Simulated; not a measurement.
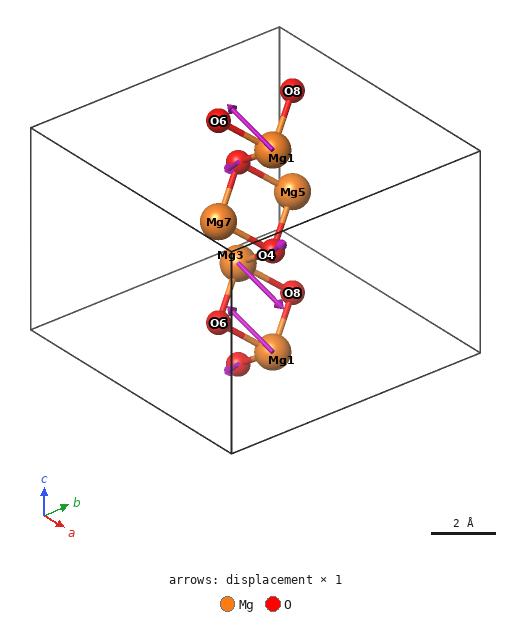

This is a relaxation of a wire of composition MgO. The starting structure is drawn; purple arrows show the displacements (the part carried along by the change of the cell is left out), at their true length.

A ball-and-stick model of the cell of the calculation, with the vacuum cut short, seen from a free direction.

Case: wire along [1 1 1], 8 atoms a period.

Computed with DFT PBE, scalar-relativistic, plane waves, PAW. (plane-wave cutoff 420 eV; k-point mesh 1 × 1 × 5; occupations gaussian; smearing width 0.05 eV; no spin polarisation; cell relaxed at fixed a, b, alpha, beta, gamma; force threshold 0.02 eV/Å; at most 45 steps)

> Atoms of which element are displaced furthest, and by how much?

Magnesium: up to 2.39 Å, against 0.93 Å for oxygen.

> Describe the change and its energy.

The energy falls by 12.727 eV per cell of the calculation in 25 accepted moves (27 points after the start). Largest force component: 3.1 eV/Å at the start, 0.0011 eV/Å at the end. At 2 points the geometry stayed and the basis and grid were re-selected for the new cell (energy shift of 18.6 meV per cell of the calculation at most each time). The largest moves relative to the structure's centre, 2.39 Å, are those of Mg atoms. By element the largest moves are Mg 2.39 Å, O 0.93 Å. Along the periodic axis the drawn cell goes c 7.368 → 3.881 Å (−47.3 %). Among the contacts that change: Mg–O 6.381 → 1.944 Å, Mg–Mg 5.210 → 2.805 Å, Mg–O 3.684 → 1.944 Å, Mg–Mg 3.008 → 2.804 Å. New near contacts form, among them: Mg–O (3.68 → 1.94 Å), Mg–O (6.38 → 1.94 Å). Bond angles that change, for instance: Mg–O–Mg 90.0° → 85.9°, O–Mg–O 90.0° → 94.1°, Mg–O–Mg 90.0° → 87.7°. Cost: 2.6 min on 4 threads of Arm Neoverse N1 (shared host), peak memory 1 GiB.
